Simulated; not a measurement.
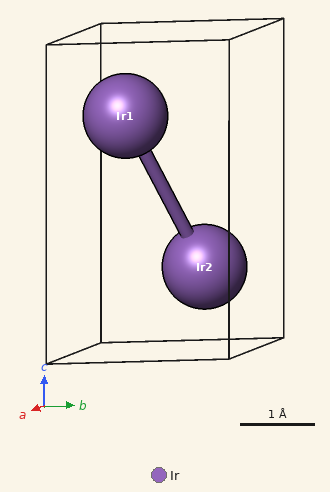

Figure 1. The input geometry of run A (ball-and-stick view of the cell of the calculation, seen slightly off an axis; atoms are numbered from 1 in the order of the input). Near neighbours in the crystal (not all of them lie inside the picture): Ir has 12 Ir at 2.56 to 2.64 Å.

# Two runs on Ir

System: Ir (2 atoms in the cell).
Method of run A: DFT PBE, scalar-relativistic, plane waves, PAW, PAW set soft_1, no spin polarisation.

The structure derives from a Materials Project entry. Text and figures count atoms from 1; the logs count them from 0 in places.

**Input, run A**
```yaml
crystal:
  lattice:
    - [2.5555, 0.0, 0.0]
    - [-1.27775, 2.2131279194, 0.0]
    - [0.0, 0.0, 4.3787]
  atoms:
    - { symbol: Ir, position: [0.6666666667, 0.3333333333, 0.75] }
    - { symbol: Ir, position: [0.3333333333, 0.6666666667, 0.25] }
basis:
  ecutwfc: 420
kpoints:
  mp_grid: { grid: [18, 18, 10] }
hamiltonian:
  xc: pbe
  pseudopotentials: { kind: paw, paw: { folder: soft_1 } }
scf:
  occupations: { method: gaussian, width: 0.15 }
output:
  forces: true
  stress: true
  eigenvalues: true
```

Command:
```bash
dft run input.yaml --threads 1 --pin off --max-ram 2048MiB --backend cpu --events-out ev --progress --plain --runs-dir out
```

Hardware: 1 thread of Arm Neoverse N1, 98 GiB of memory available, shared host.

**Output, shortened to warnings, some set-up lines, iterations and results (run A)**
```
Basis set: ecut = 420 eV, 513 PW (Γ), exchange–correlation on 36×36×60 points (8 copies of the dense FFT grid, shifted against one another)
Symmetry: 24 space group operations
k-points: 222 of 3240
Initial density: superposition of atomic densities (chi_scale 0.1, normalization cell)
[...]
SCF iter   1: F=—  HF=-23872.589039 eV  |F-HF|=—  |Δ(HF+E_count)|=         —  Δρ=4.48e-2  dr2=3.73e-1  ethr=3.10e-3  ⟨swp⟩=4.9  Hψ=19283  notcnv=0
SCF iter   2: F=—  HF=-23872.494122 eV  |F-HF|=—  |Δ(HF+E_count)|=   9.49e-2  Δρ=2.53e-2  dr2=1.12e-1  ethr=1.10e-3  ⟨swp⟩=1.9  Hψ=7121  notcnv=0  defer=37
SCF iter   3: F=—  HF=-23872.457781 eV  |F-HF|=—  |Δ(HF+E_count)|=   3.63e-2  Δρ=2.70e-3  dr2=6.03e-4  ethr=3.30e-4  ⟨swp⟩=2.0  Hψ=7366  notcnv=0  defer=37
SCF iter   4: F=—  HF=-23872.458104 eV  |F-HF|=—  |Δ(HF+E_count)|=   3.23e-4  Δρ=3.31e-4  dr2=1.45e-5  ethr=1.77e-6  ⟨swp⟩=2.4  Hψ=6885  notcnv=0  defer=37
SCF iter   5: F=—  HF=-23872.458119 eV  |F-HF|=—  |Δ(HF+E_count)|=   1.48e-5  Δρ=5.10e-5  dr2=4.03e-7  ethr=4.26e-8  ⟨swp⟩=2.3  Hψ=8391  notcnv=0  defer=37
SCF iter   6: F=-23872.458119 eV  HF=-23872.458119 eV  |F-HF|=9.17e-9  |Δ(HF+E_count)|=   3.73e-8  Δρ=1.09e-5  dr2=2.42e-8  ethr=2.94e-10  ⟨swp⟩=5.5  Hψ=18307  notcnv=0
SCF 1 converged in 6 iterations: F = -23872.458119 eV  dr2 = 2.42e-8
SCF converged after 6 iterations
Free energy (F): -23872.458119 eV
Harris-Foulkes:  -23872.458119 eV  (|F-HF|=9.17e-9)
Internal energy: -23872.437431 eV  (E = F + TS)
E sigma→0 (E₀):  -23872.447775 eV
Entropy (-TS):   -0.020688 eV (-10.344 meV/atom)
Fermi energy:    30.472136 eV
--- Per-component energies (eV) ---
  E_band       = -31.070386
  E_kinetic    = 1095.543286
  E_local      = -1892.161144  (includes V_loc(G=0)·N_el)
  E_nonlocal   = 382.361461
  E_hartree    = 733.545951
  E_xc         = -466.112620
  E_vxc        = -521.006679  (∫ρ·V_xc dr)
  E_paw        = -18532.037579  (= ΣΔE_a)
  E_vpaw       = -562.895540  (= ΣTr[D̂ρ^β])
  E_aug_tail   = 0.000725  (compensation charges beyond the density's cutoff)
  E_ewald      = -5193.577511
  E_smearing   = -0.020688  (= −TS)
  E_closure    = -0.000000  (closes the sum)
  Σ components = -23872.458119   (vs F -23872.458119, Δ=0.00e0)
--- Forces (eV/Å), atoms counted from 1 ---
  atom   1  Ir     0.00000000    -0.00000000     0.00000000
  atom   2  Ir     0.00000000     0.00000000     0.00000000
  max |Σ_I F_I| component: 5.55e-17 eV/Å
--- Stress (GPa, compression-positive) ---
       97.854145       0.000000       0.000000
        0.000000      97.854145       0.000000
        0.000000       0.000000      60.765766
  P = ⅓ Tr σ = 85.4914 GPa (854.914 kbar)
```

The input of run B differs as follows (lines with − go, lines with + come):
```diff
-    - [2.5555, 0.0, 0.0]
-    - [-1.27775, 2.2131279194, 0.0]
-    - [0.0, 0.0, 4.3787]
+    - [2.8028, 0.0, 0.0]
+    - [-1.4014, 2.4272960017, 0.0]
+    - [0.0, 0.0, 4.5717]
-basis:
-  ecutwfc: 420
+  algorithm: direct_min
```

Predict how the results change.

With the same functional and potentials, run B lies 472.7 meV per atom lower (other lines of the input change too). The pressure goes from 85.49 to −19.12 GPa. The volume per atom goes from 12.38 to 15.55 Å³. The plane waves at Γ go from 513 to 603. On the same kind of shared host run B took about 4.9 times as long.

**Output, shortened to warnings, some set-up lines, iterations and results (run B)**
```
Basis set: ecut = 420 eV, 603 PW (Γ), exchange–correlation on 40×40×64 points (8 copies of the dense FFT grid, shifted against one another)
Symmetry: 24 space group operations
k-points: 222 of 3240
Initial density: superposition of atomic densities (chi_scale 0.1, normalization cell)
[...]
SCF iter   1: F=—  HF=-23873.542955 eV  |F-HF|=—  |Δ(HF+E_count)|=         —  Δρ=3.97e-2  dr2=4.73e-1  ethr=1.36e-3  ⟨swp⟩=3.1  Hψ=22482  notcnv=0
SCF iter   2: F=—  HF=-23873.475105 eV  |F-HF|=—  |Δ(HF+E_count)|=   6.79e-2  Δρ=2.56e-2  dr2=1.91e-1  ethr=1.36e-3  ⟨swp⟩=3.4  Hψ=13435  notcnv=0  defer=1
SCF iter   3: F=—  HF=-23873.405976 eV  |F-HF|=—  |Δ(HF+E_count)|=   6.91e-2  Δρ=4.63e-3  dr2=7.14e-3  ethr=2.06e-5  ⟨swp⟩=2.0  Hψ=17920  notcnv=0
SCF iter   4: F=—  HF=-23873.403568 eV  |F-HF|=—  |Δ(HF+E_count)|=   2.41e-3  Δρ=1.79e-4  dr2=7.13e-6  ethr=2.06e-5  ⟨swp⟩=2.0  Hψ=8609  notcnv=0
SCF iter   5: F=-23873.403566 eV  HF=-23873.403566 eV  |F-HF|=6.74e-9  |Δ(HF+E_count)|=   2.00e-6  Δρ=1.22e-5  dr2=1.95e-8  ethr=2.10e-8  ⟨swp⟩=3.0  Hψ=9605  notcnv=0
SCF 1 converged in 5 iterations: F = -23873.403566 eV  dr2 = 1.95e-8
  Residual-converged pass: ⟨swp⟩=4.0  Hψ=13311  notcnv=0  max |occ|·‖R‖ = 6.7e-6 eV (tolerance 6.7e-6 eV)  dr2=1.76e-8  dr2_onsite=1.59e-9  max |Δocc| = 8.7e-9
SCF converged after 5 iterations
Stability not checked: this state was not tested for a lower state beside it, because a direct minimisation reached the state, and no test of it is asked (direct_minimisation; see scf.lower_state_search)
Free energy (F): -23873.403566 eV
Harris-Foulkes:  -23873.403566 eV  (|F-HF|=6.74e-9)
Internal energy: -23873.374405 eV  (E = F + TS)
E sigma→0 (E₀):  -23873.388986 eV
Entropy (-TS):   -0.029161 eV (-14.580 meV/atom)
Fermi energy:    22.976588 eV
--- Per-component energies (eV) ---
  E_band       = -250.959666
  E_kinetic    = 1073.990539
  E_local      = -2413.210929  (includes V_loc(G=0)·N_el)
  E_nonlocal   = 379.095763
  E_hartree    = 889.910269
  E_xc         = -458.110702
  E_vxc        = -510.170228  (∫ρ·V_xc dr)
  E_paw        = -18529.814448  (= ΣΔE_a)
  E_vpaw       = -560.481004  (= ΣTr[D̂ρ^β])
  E_aug_tail   = 0.000768  (compensation charges beyond the density's cutoff)
  E_ewald      = -4815.235665
  E_smearing   = -0.029161  (= −TS)
  E_closure    = 0.000000  (closes the sum)
  Σ components = -23873.403566   (vs F -23873.403566, Δ=0.00e0)
--- Forces (eV/Å), atoms counted from 1 ---
  atom   1  Ir     0.00000000     0.00000000     0.00000000
  atom   2  Ir     0.00000000     0.00000000     0.00000000
  max |Σ_I F_I| component: 0.00e0 eV/Å
--- Stress (GPa, compression-positive) ---
      -18.409246       0.000000       0.000000
        0.000000     -18.409246       0.000000
        0.000000       0.000000     -20.540052
  P = ⅓ Tr σ = -19.1195 GPa (-191.195 kbar)
```

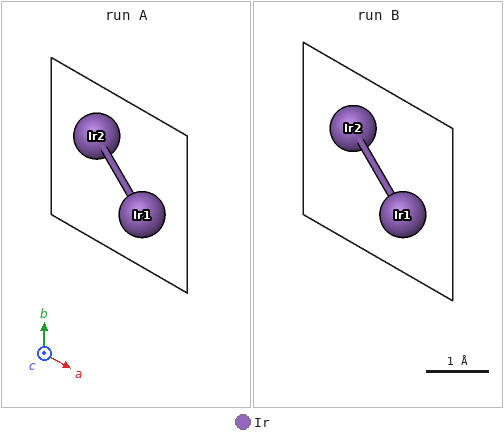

Figure 2. The two input geometries at one scale (ball-and-stick view of the cell of the calculation, along the c axis). No atom moves by more than 0.005 Å relative to the cell. Cell: a 2.555 → 2.803 Å (+9.7 %), b 2.556 → 2.803 Å (+9.7 %), c 4.379 → 4.572 Å (+4.4 %). Volume +25.6 %. Among the contacts that change: Ir1–Ir1 2.556 → 2.803 Å, Ir1–Ir2 2.640 → 2.801 Å.

**The two runs side by side**

| quantity | run A | run B |
| --- | --- | --- |
| outcome | converged | converged |
| free energy per atom (eV) | −11936.2291 | −11936.7018 |
| energy per atom, smearing taken to zero (eV) | −11936.2239 | −11936.6945 |
| gap on the mesh (eV) | 0.00 | 0.00 |
| pressure (GPa) | 85.49 | −19.12 |
| volume per atom (Å³) | 12.38 | 15.55 |
| largest force (eV/Å) | 0.000 | 0.000 |
| SCF iterations | 6 | – |
| irreducible k-points | 222 | 222 |
| plane waves at Γ | 513 | 603 |
| wall time (shared host) | 8.8 s | 43 s |

For both runs: Spin–orbit coupling is left out, which matters for Ir. For run A: The cell is under a pressure of 85 GPa at this level, so it is not at its volume of zero pressure. For run B: The cell is under a tension of 19.1 GPa at this level, so it is not at its volume of zero pressure.
